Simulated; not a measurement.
Crystal: Ta, the end point of a relaxation with the program, DFT PBE, scalar-relativistic, plane waves, PAW; the starting structure was generated, so it need not be a known form of this composition.

```
Ta
1.0
     2.88447    0.00000    0.00000
     0.00000    5.19701    0.00000
     0.00000    0.00000    9.95867
Ta
8
Direct
  0.75000 0.25000 0.25000
  0.50000 0.00000 0.00000
  0.75000 0.75000 0.75000
  0.50000 0.50000 0.50000
  0.25000 0.25000 0.75000
  0.00000 0.00000 0.50000
  0.25000 0.75000 0.25000
  0.00000 0.50000 0.00000
```

### What does its first Brillouin zone look like, and which path through it is standard?

It has a face-centred orthorhombic lattice (oF; extended symbol oF1). The zone is an elongated dodecahedron in its combinatorial type: 12 faces (8 with 4 edges, 4 with 6 edges), 28 edges, 18 vertices. Path: Γ–Y–T–Z–Γ–Σ₀ | U₀–T | Y–C₀ | A₀–Z | Γ–L.

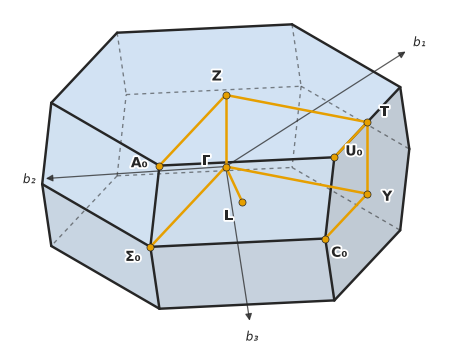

Labels and path follow the convention of Hinuma et al. (2017), as computed by seekpath; the arrows show the directions of the reciprocal primitive vectors b₁, b₂, b₃, in which coordinates are given; lengths include the factor 2π.

```json
{"point": "Γ", "k₁": "0", "k₂": "0", "k₃": "0", "length of k (1/Å)": "0.000"}
{"point": "T", "k₁": "1", "k₂": "1/2", "k₃": "1/2", "length of k (1/Å)": "1.364"}
{"point": "Z", "k₁": "1/2", "k₂": "1/2", "k₃": "0", "length of k (1/Å)": "0.631"}
{"point": "Y", "k₁": "1/2", "k₂": "0", "k₃": "1/2", "length of k (1/Å)": "1.209"}
{"point": "Σ₀", "k₁": "0", "k₂": "0.348", "k₃": "0.348", "length of k (1/Å)": "1.516"}
{"point": "U₀", "k₁": "1", "k₂": "0.652", "k₃": "0.652", "length of k (1/Å)": "1.516"}
{"point": "A₀", "k₁": "1/2", "k₂": "0.806", "k₃": "0.306", "length of k (1/Å)": "1.475"}
{"point": "C₀", "k₁": "1/2", "k₂": "0.194", "k₃": "0.694", "length of k (1/Å)": "1.475"}
{"point": "L", "k₁": "1/2", "k₂": "1/2", "k₃": "1/2", "length of k (1/Å)": "1.285"}
```

Cost: the PBE cell relaxation behind this (2 atoms in its input) took 5.9 min of wall time on one thread (processor not recorded). The program was a development build.
